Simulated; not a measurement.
**Band-structure calculation of C**

C (R-3m, 4 atoms in the cell), computed with DFT, PBEsol, all-electron PAW with datasets made for the crystal, scalar-relativistic, no spin polarisation.

The structure derives from an entry of the Crystallography Open Database. It belongs to a series of runs on one base structure; here: datasets made for the crystal in place of LAPW.

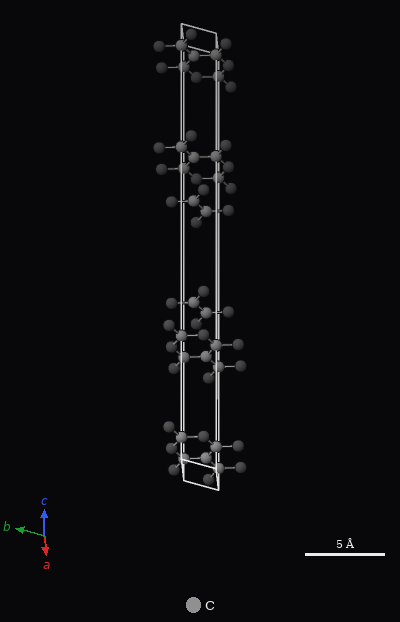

Fig. 1: The structure (ball-and-stick view of the cell 3 times as large as that of the calculation, set on its symmetry axes, seen at an oblique angle; neighbours outside the cell are drawn fainter). Near neighbours in the crystal (not all of them lie inside the picture): C has 3 C at 1.42 Å.

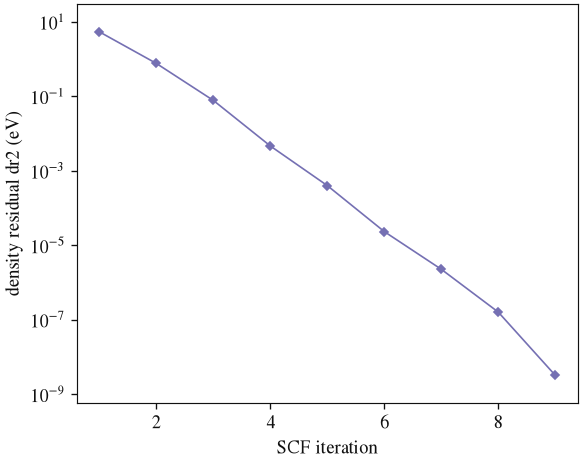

Fig. 2: Convergence of the self-consistent field: density residual dr2 against the SCF iteration. The residual falls at every step.

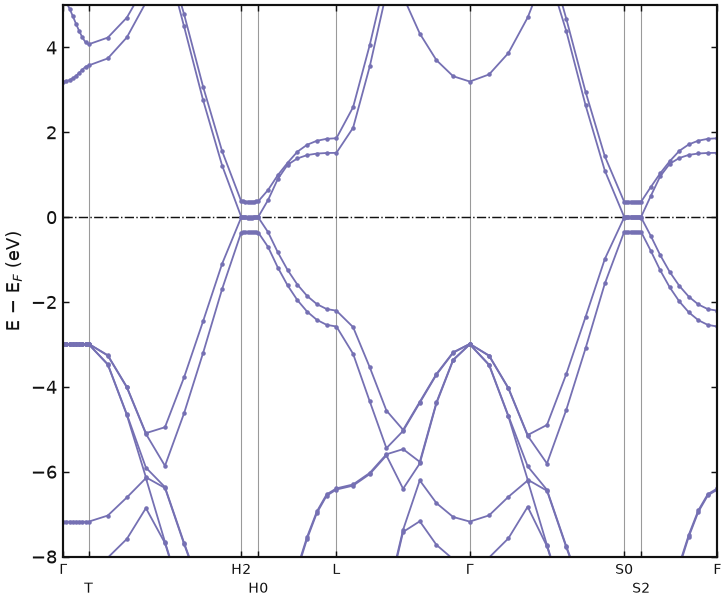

Fig. 3: Band structure along Γ–T–H2–H0–L–Γ–S0–S2–F, with energies from the Fermi level.

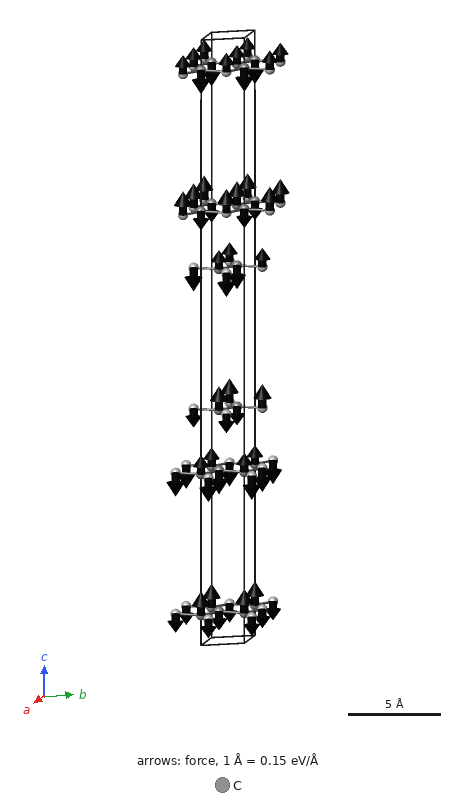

Fig. 4: Forces on the atoms as black arrows (ball-and-stick view of the cell 3 times as large as that of the calculation, set on its symmetry axes, seen slightly off an axis; neighbours outside the cell are drawn fainter). The largest act on C1, C2 (0.20 eV/Å); C3, C4 (0.16 eV/Å). Atoms are counted from 1 in the order of the input and aren't labelled in the picture. The geometry is not a stationary point of this energy.

These pictures come from the run below.

The input:
```yaml
crystal:
  lattice:
    - [1.2299994602, 0.7101405194, 11.15]
    - [-1.2299994602, 0.7101405194, 11.15]
    - [0.0, -1.4202810389, 11.15]
  atoms:
    - { symbol: C, position: [0.05, 0.05, 0.05] }
    - { symbol: C, position: [0.95, 0.95, 0.95] }
    - { symbol: C, position: [0.283, 0.283, 0.283] }
    - { symbol: C, position: [0.717, 0.717, 0.717] }
kpoints:
  mp_grid: { grid: [15, 15, 15] }
  band_path:
    path:
      - [0.0, 0.0, 0.0]
      - [0.5, 0.5, 0.5]
      - [0.8306290786, 0.1693709214, 0.5]
      - [0.5, -0.1693709214, 0.1693709214]
      - [0.5, 0.0, 0.0]
      - [0.0, 0.0, 0.0]
      - [0.3346854607, -0.3346854607, 0.0]
      - [0.6653145393, 0.0, 0.3346854607]
      - [0.5, 0.0, 0.5]
    npoints: 8
scf:
  occupations: { method: fermi_dirac, width: 0.08 }
hamiltonian:
  xc: pbesol
  pseudopotentials: { kind: all_electron, datasets: crystal }
output:
  forces: true
  stress: true
  eigenvalues: true
  efg: { contact_densities: true }
```

Launch command:
```bash
dft run input.yaml --threads 1 --pin off --max-ram 6144MiB --backend cpu --events-out ev --progress --plain --runs-dir out
```

Log:
```
basis.fft_grid_basis auto: the FFT boxes are laid along the combinations [[1, 0, -1], [0, 1, -1], [0, 0, 1]] of the cell's own vectors, 2.460, 2.460 and 11.240 Å long. The dense box has 20×20×90 points. Along the cell's own vectors, as sized, it would have 90×90×90, 20.25 times as many. Of the 12 symmetry operations that the crystal satisfies within crystal.symmetry.tolerance (time reversal apart; of a slab, those that keep its plane) the dense box along the cell's own vectors carries 12, and the one as laid loses 8 of those. basis.fft_grid_basis: typed keeps the cell's own vectors: state it where this run's energies or levels are differenced outside the engine with another run's, or held beside a run that keeps those vectors.
hamiltonian.pseudopotentials.datasets: crystal makes datasets for this crystal and solves the spheres of its atoms anew in each pass: cutoff 600.0 eV, the density's 2400.0 eV; recipe 66a2406689b6.33, for an error of 0.50 meV an atom under PBE, 2.0 meV for the cell; an energy difference from a run of another recipe may be off by several times the error for the cell, under r2SCAN by more, where some 0.1 meV an atom stays at smaller errors; C in spheres of 0.709 Å, 4 of its electrons in bands
band count auto-derived: 15 (N_el = 16.0; filled up to band 8; 12 by the electrons, moments and atoms)
Engine: dft, aarch64-unknown-linux-gnu
Pseudopotentials: kind: all_electron
Pseudopotential: C, paw, valence charge 4, recommended cutoff 600 eV (normal), crystal/all_electron/pbesol/scalar/gaussian/C, Koelling and Harmon's equation, gaussian nucleus
Functional definition: PBEsol
  exchange = pbesol_x
  correlation = pbesol_c
Crystal: 4 atoms, lattice volume = 58.435 Å³
Basis set: ecut = 600 eV, 1917 PW (Γ), FFT grids on a1−a3, a2−a3, a3, exchange–correlation on 40×40×180 points (8 copies of the dense FFT grid, shifted against one another)
Bands: 15, of which v1, the nominal top of the filled ones, is band 8 counted from 1 (7 counted from 0)
Symmetry: 12 space group operations
Space group: R-3m (ITA 166), of the structure as read, at distance tolerance 3.9e-5 Å
k-points: 344 of 3375
Non-local potential: C, projectors of the file, l = 0: 1, l = 1: 1
PAW form: soft (Blöchl's): semilocal exchange-correlation on the pseudo side does not see the compensation charge
PAW one-centre angular grid: C, 110 points (default); XC on its mesh's 1855 points in the sphere
Initial density: superposition of atomic densities (neutral atoms: chi_scale 0, normalization atom)
Initial wavefunctions: pseudopotential atomic-orbital guess
Functional: x = pbesol(κ = 0.804, μ = 0.12345679012345678), c = pbesol(β = 0.046)
iter 1 solved again at ethr=3.26e-2 eV; its pass at ethr=1.00e-1 eV (dr2=5.22e0 eV) is discarded
SCF iter   1: F=—  HF=-4132.480223 eV  |F-HF|=—  |Δ(HF+E_count)|=         —  Δρ=1.04e-1  dr2=5.36e0  ethr=3.26e-2  ⟨swp⟩=2.6  Hψ=32512  notcnv=0
preconditioner: auto → LDOS  [metal: Δε(μ)=0.282 eV  Ē_g=18.394 eV  σ=0.080 eV  W_gap=0.47  n_scr=6 (ndim 8)  ℏωp=19.4 eV  f_vac=0.367  D(μ)=0.12/eV (n_scr^D=2)  β→1.0]
SCF iter   2: F=—  HF=-4130.798510 eV  |F-HF|=—  |Δ(HF+E_count)|=    1.68e0  Δρ=3.46e-2  dr2=7.61e-1  ethr=3.26e-2  ⟨swp⟩=4.6  Hψ=16824  notcnv=0  defer=86
SCF iter   3: F=—  HF=-4130.493304 eV  |F-HF|=—  |Δ(HF+E_count)|=   3.05e-1  Δρ=1.10e-2  dr2=7.73e-2  ethr=4.75e-3  ⟨swp⟩=4.1  Hψ=15698  notcnv=0  defer=101
iter 4 solved again at ethr=2.75e-5 eV; its pass at ethr=4.83e-4 eV (dr2=4.39e-3 eV) is discarded
SCF iter   4: F=—  HF=-4130.473579 eV  |F-HF|=—  |Δ(HF+E_count)|=   1.97e-2  Δρ=2.96e-3  dr2=4.63e-3  ethr=2.75e-5  ⟨swp⟩=2.2  Hψ=23363  notcnv=0  defer=27
SCF iter   5: F=—  HF=-4130.472574 eV  |F-HF|=—  |Δ(HF+E_count)|=   1.00e-3  Δρ=8.73e-4  dr2=4.00e-4  ethr=2.75e-5  ⟨swp⟩=3.1  Hψ=9935  notcnv=0  defer=19
SCF iter   6: F=—  HF=-4130.472469 eV  |F-HF|=—  |Δ(HF+E_count)|=   1.04e-4  Δρ=1.85e-4  dr2=2.33e-5  ethr=2.50e-6  ⟨swp⟩=2.0  Hψ=10968  notcnv=0  defer=15
SCF iter   7: F=—  HF=-4130.472453 eV  |F-HF|=—  |Δ(HF+E_count)|=   1.63e-5  Δρ=4.15e-5  dr2=2.27e-6  ethr=1.45e-7  ⟨swp⟩=3.6  Hψ=10633  notcnv=0  defer=8
SCF iter   8: F=—  HF=-4130.472453 eV  |F-HF|=—  |Δ(HF+E_count)|=   2.23e-7  Δρ=1.74e-5  dr2=1.61e-7  ethr=1.42e-8  ⟨swp⟩=3.0  Hψ=9161  notcnv=0  defer=3
SCF iter   9: F=-4130.472453 eV  HF=-4130.472453 eV  |F-HF|=1.14e-8  |Δ(HF+E_count)|=   4.00e-8  Δρ=2.13e-6  dr2=3.24e-9  ethr=1.01e-9  ⟨swp⟩=3.0  Hψ=8835  notcnv=0  defer=4
SCF 1 converged in 9 iterations: F = -4130.472446 eV  dr2 = 3.24e-9
  Residual-converged pass: ⟨swp⟩=4.1  Hψ=12250  notcnv=0  max |occ|·‖R‖ = 6.6e-6 eV (tolerance 6.7e-6 eV)  dr2=2.63e-9  dr2_onsite=9.31e-10  max |Δocc| = 5.5e-10
  greatest PAW one-centre occupation: 0.303 electrons in one spin orbital (limit 2), on the C atom at site 1 (counted from 0), in its partial waves of l = 0
NSCF: frozen V_eff on 65 k-points
SCF converged after 9 iterations
Free energy (F): -4130.472446 eV
Harris-Foulkes:  -4130.472446 eV  (|F-HF|=1.14e-8)
Internal energy: -4130.470284 eV  (E = F + TS)
E sigma→0 (E₀):  -4130.471365 eV
Entropy (-TS):   -0.002161 eV (-0.540 meV/atom)
Past the cutoff: the bands carry plane waves up to 1.75 times it, of which those up to 1.5 times it add -0.000162 eV an atom, each by itself; the spheres take 0.000156 eV an atom off the energy for waves past 1.75 times it
By the cutoff:   a pressure is off by up to 0.006 GPa (1.2 times the spheres' own share and the shells' term, over an atom's volume, and 0.004 GPa: a bound that held against runs at twice the plane waves)
Past the cutoffs: a stress includes 0.0009 GPa for waves and charges beyond them, in addition to the slope of what the spheres take
In the spheres:  the bands' charges fall short by 2.1e-7 e at most (sound up to 1e-3)
Fermi energy:    2.590877 eV
--- Per-component energies (eV) ---
  E_band       = -104.754310
  E_kinetic    = 374.903752
  E_local      = -2245.935849  (includes V_loc(G=0)·N_el)
  E_nonlocal   = 18.056004
  E_hartree    = 1008.269867
  E_xc         = -182.882376
  E_vxc        = -237.427645  (∫ρ·V_xc dr)
  E_paw        = -3806.596094  (= ΣΔE_a)
  E_vpaw       = -298.289616  (= ΣTr[D̂ρ^β])
  E_ewald      = 436.316071
  E_smearing   = -0.002161  (= −TS)
  E_closure    = 267.398339  (closes the sum)
  Σ components = -4130.472446   (vs F -4130.472446, Δ=0.00e0)
  The terms above E_closure are by the made datasets' own strengths, without shells solved beside the bands.
--- Forces (eV/Å), atoms counted from 1 ---
  atom   1  C      0.00000000    -0.00000000     0.19761918
  atom   2  C     -0.00000000     0.00000000    -0.19761918
  atom   3  C      0.00000000    -0.00000000     0.15729495
  atom   4  C     -0.00000000     0.00000000    -0.15729495
  max |Σ_I F_I| component: 5.55e-17 eV/Å
--- Stress (GPa, compression-positive) ---
       -0.422700      -0.000000      -0.000000
       -0.000000      -0.422700      -0.000000
       -0.000000      -0.000000       0.359681
  P = ⅓ Tr σ = -0.1619 GPa (-1.619 kbar)
--- PAW observables at the nuclei: V_zz in 10²¹ V/m², potentials from the cell's mean, atoms counted from 1 ---
  atom   1  C  V_zz =    +2.671025   η = 0.0000   by run symmetry: allowed
            electrostatic potential = -407.248763 V   contact ρ = 860.069422 e/Å³
  atom   2  C  V_zz =    +2.671025   η = 0.0000   by run symmetry: allowed
            electrostatic potential = -407.248763 V   contact ρ = 860.069422 e/Å³
  atom   3  C  V_zz =    +2.580793   η = 0.0000   by run symmetry: allowed
            electrostatic potential = -407.267244 V   contact ρ = 860.041531 e/Å³
  atom   4  C  V_zz =    +2.580793   η = 0.0000   by run symmetry: allowed
            electrostatic potential = -407.267244 V   contact ρ = 860.041531 e/Å³
--- Band table (eV; the first three rows and the last of 344) ---
  k-point 0: bands = ["-17.0097", "-16.8557", "-5.5829", "-4.5843", "-0.4051", "-0.4051", "-0.3957", "-0.3957", "5.7883", "7.7019", "8.7136", "10.9260", "10.9260"]
  k-point 1: bands = ["-16.9037", "-16.7507", "-5.4546", "-4.4600", "-0.8326", "-0.8179", "-0.6321", "-0.6192", "5.9314", "7.8319", "8.8500", "10.9693", "11.0083"]
  k-point 2: bands = ["-16.5865", "-16.4364", "-5.0714", "-4.0895", "-1.9681", "-1.9420", "-1.2050", "-1.1868", "6.3608", "8.2214", "9.2572", "10.9705", "11.0509"]
  k-point 343: bands = ["-16.9037", "-16.7507", "-5.4541", "-4.4609", "-0.8326", "-0.8179", "-0.6321", "-0.6192", "6.3107", "6.8048", "10.3399", "10.9571", "11.0126"]
```

Results in brief:

```json
{"quantity": "outcome", "value": "converged"}
{"quantity": "space group (tolerance 0.01 Å)", "value": "R-3m (166)"}
{"quantity": "electrons in bands (core shells apart)", "value": "16"}
{"quantity": "free energy", "value": "−4130.4724 eV"}
{"quantity": "Fermi energy", "value": "2.591 eV"}
{"quantity": "pressure", "value": "−0.16 GPa"}
{"quantity": "field gradient V_zz (10²¹ V/m²)", "value": "C 2.67, C 2.67, C 2.58, C 2.58"}
{"quantity": "largest force (length of the vector)", "value": "0.198 eV/Å"}
{"quantity": "hardware", "value": "1 thread of Arm Neoverse V1, 24 GiB of memory available, shared host"}
{"quantity": "wall time", "value": "98 s"}
{"quantity": "peak memory", "value": "1.7 GiB"}
```
